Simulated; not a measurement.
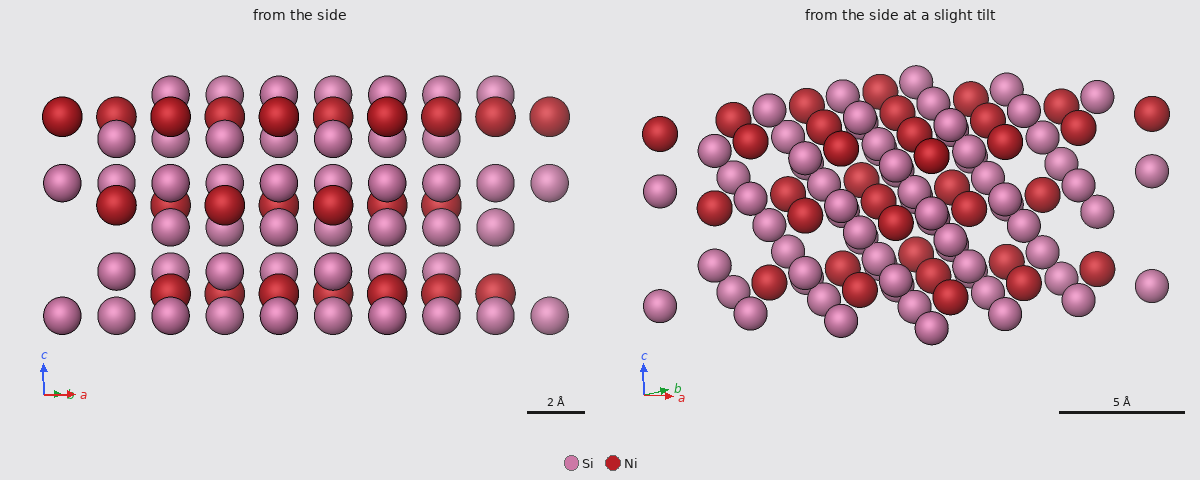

A spheres-only picture of a periodic slab, seen from the side and from the side at a slight tilt. The surface normal points up in side views; the vacuum is left out. 3×3 cells are drawn in the plane, with atoms at the edges repeated.

The cell holds 6 Si, 3 Ni.

Q: How is each face terminated?

A: The top face ends in Si, the bottom face in Si. The two faces are alike.

Q: How far does the slab extend along the normal?

A: About 8 Å from the lowest to the highest atom.

Q: What layers make up the slab, from top to bottom?

A: Nine planes: Si / Ni / Si / Si / Ni / Si / Si / Ni / Si.

The structure comes from a structure as deposited in the Crystallography Open Database. The crystal was then opened or pressed together across a cut. An electronic-structure calculation with the program was run on it.

At this level of theory the run's own cell isn't at rest (forces up to 0.6 eV/Å), so its distances can differ from those at equilibrium, the more so the softer the solid.

The PBE single point behind this (9 atoms in its input) took 41 s on 2 threads of Arm Neoverse V1, with a peak memory of 0.89 GiB. Launch command: `dft run input.yaml --threads 2 --pin off --max-ram 5120MiB --backend cpu --events-out ev --progress --plain --runs-dir out`. The host was shared, and the program was a development build.
